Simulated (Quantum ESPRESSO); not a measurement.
**Electronic-structure run, with input and output: Br (part 3 of 3)**

Br (4 atoms in the cell); Kohn-Sham DFT of a periodic cell, r2SCAN, SG15 PBE 1.2, no spin polarisation (Quantum ESPRESSO 7.5); cutoff 625.86 eV, 7×7×3 k-mesh, fermi-dirac of 0.05 eV. The structure derives from an entry of the Crystallography Open Database.

Geometry of the input (Å; fractional positions):
```
3.3632  -2.3226  0.0000
3.3632  2.3226  0.0000
0.0000  0.0000  8.7023
Br 0.3651  0.6349  0.3901
Br 0.1349  0.8651  0.8901
Br 0.6349  0.3651  0.6099
Br 0.8651  0.1349  0.1099
```

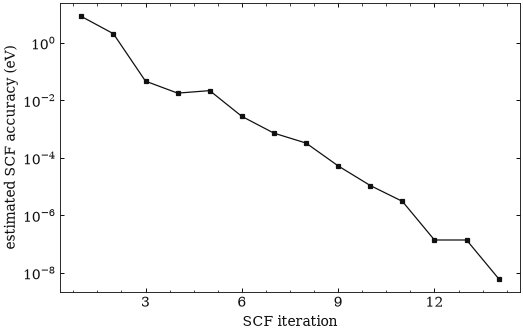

Fig. 1: Convergence of the self-consistent field: estimated SCF accuracy against the iteration. The field takes 14 iterations in all.

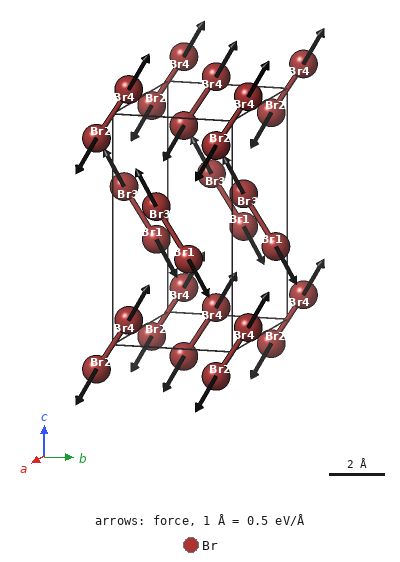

Fig. 2: Forces on the atoms as black arrows (ball-and-stick view of the cell 2 times as large as that of the calculation, set on its symmetry axes, seen slightly off an axis; atoms are numbered from 1 in the order of the input). The largest act on all 4 Br atoms (0.82 eV/Å). The geometry is not a stationary point of this energy.

Run time: a run of the r2SCAN band structure behind this (4 atoms in its input) took 2.5 min (wall time) on 4 MPI ranks of Intel Xeon 6975P-C (Granite Rapids). The host was shared with other jobs, which can slow a run.
